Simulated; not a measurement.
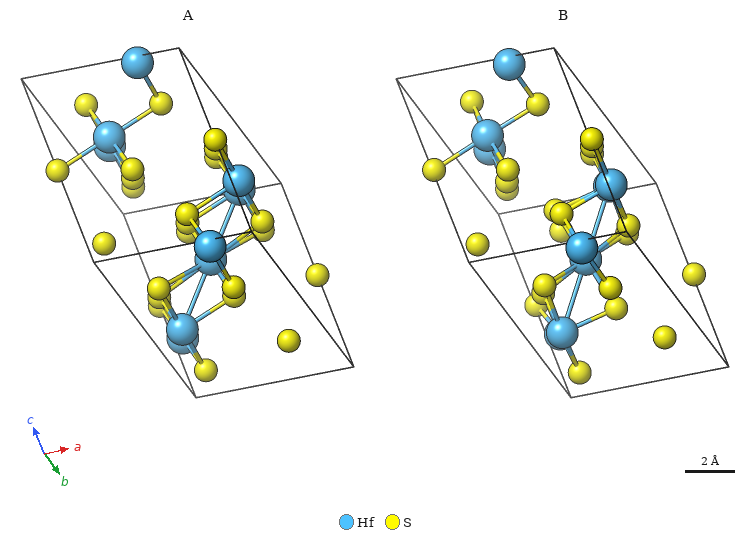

Two geometries of a defect cell of composition Hf$_{7}$S$_{16}$ (cell charge −4) (started half-way along a vacancy jump, in the symmetry of that start), drawn at one scale. One is the start of a relaxation, the other its converged end. Style: ball-and-stick. Shown: the cell of the calculation (origin shifted), from a free direction.

Method: DFT PBE+D3(BJ), scalar-relativistic, plane waves, PAW. Set-up: plane-wave cutoff 420 eV; k-point mesh 4 × 4 × 4; occupations gaussian; smearing width 0.05 eV; no spin polarisation; atoms relaxed in a fixed cell; force threshold 0.02 eV/Å; at most 60 steps.

Q: Which one is relaxed?

A: Structure B is the relaxed one. The energy falls by 12.587 eV per cell of the calculation in 8 accepted moves (9 points after the start). The largest force component goes from 20 to 0.0097 eV/Å. 1 step only repeated the SCF at the same geometry. The largest moves, 0.59 Å, are those of S atoms. By element the largest moves are S 0.59 Å, Hf 0.25 Å. The cell doesn't change. Near-neighbour distances that change, for instance: Hf–S 1.790 → 2.377 Å, Hf–S 3.116 → 2.649 Å, Hf–S 3.116 → 2.714 Å, Hf–Hf 3.606 → 3.405 Å. Among the angles between lasting bonds that change: Hf–S–Hf 114.6° → 126.0°, S–Hf–S 180.0° → 168.9°, S–Hf–S 180.0° → 169.6°. The run took about 23 core-minutes on a shared host.

Limits of the set-up: the cell is charged, on a uniform background, and energies carry no finite-size correction.
